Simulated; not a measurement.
Here is a crystal structure:

```cif
data_structure
_symmetry_space_group_name_H-M 'I 41/a m d :1'
_symmetry_Int_Tables_number 141
_cell_length_a 8.9077
_cell_length_b 8.9077
_cell_length_c 8.0325
_cell_angle_alpha 90.000
_cell_angle_beta 90.000
_cell_angle_gamma 90.000
_cell_volume 637.35
loop_
_atom_site_label
_atom_site_type_symbol
_atom_site_symmetry_multiplicity
_atom_site_Wyckoff_symbol
_atom_site_fract_x
_atom_site_fract_y
_atom_site_fract_z
_atom_site_occupancy
Br1 Br 16 h 0.00000 0.30700 0.92900 1
Pa1 Pa 4 a 0.00000 0.00000 0.00000 1
```

Q: Before looking at a picture, describe the arrangement of atoms.

A: The formula is PaBr4. The atoms follow space group I4_1/amd (No. 141); the Bravais lattice is body-centred tetragonal. Counting shared atoms by their share gives 4 Pa, 16 Br, or 20 atoms. Each Br has two Pa in a bent arrangement at 2.79 to 3.10 Å. Pa is coordinated by eight Br at 2.79 to 3.10 Å. The bonds build a three-dimensional framework.

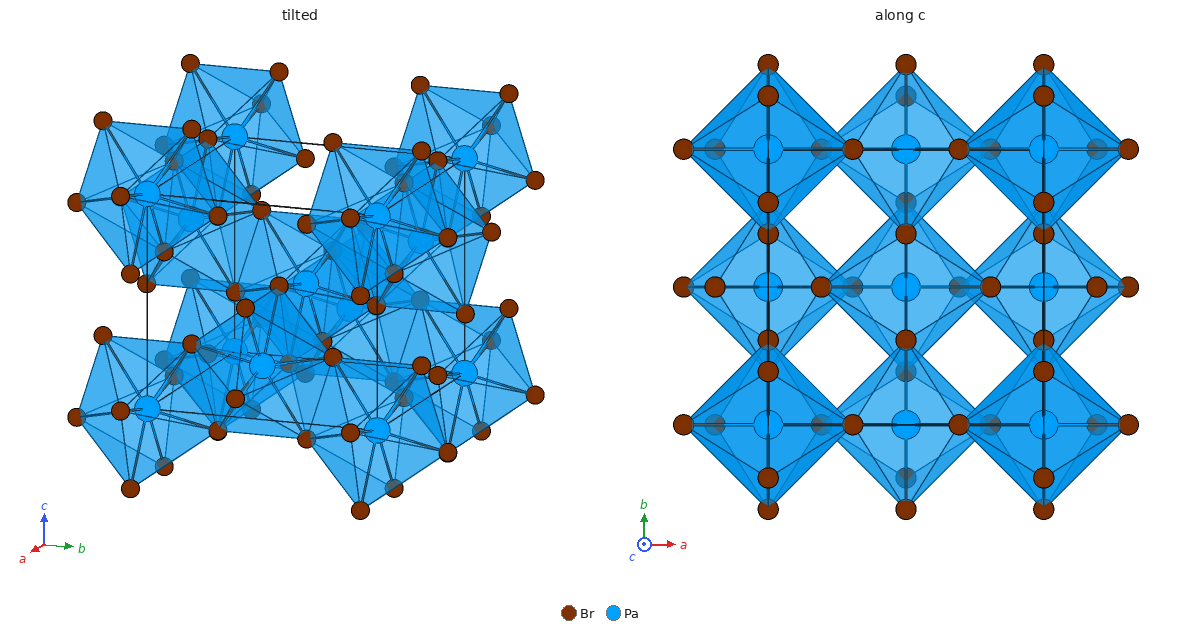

An orthographic polyhedral view of the structure, slightly off an axis and along the c axis. The wireframe shows the conventional unit cell. Some atoms of the next cells are drawn as well.

Note that this is a structure as deposited in the Crystallography Open Database, scaled to 102.9 % of the listed volume, and that it hasn't been relaxed. A calculation with the program used it as input.

Run time: the run behind this (10 atoms in its input) needed 2.6 min of wall time on one thread (processor not recorded). The program was a development build.
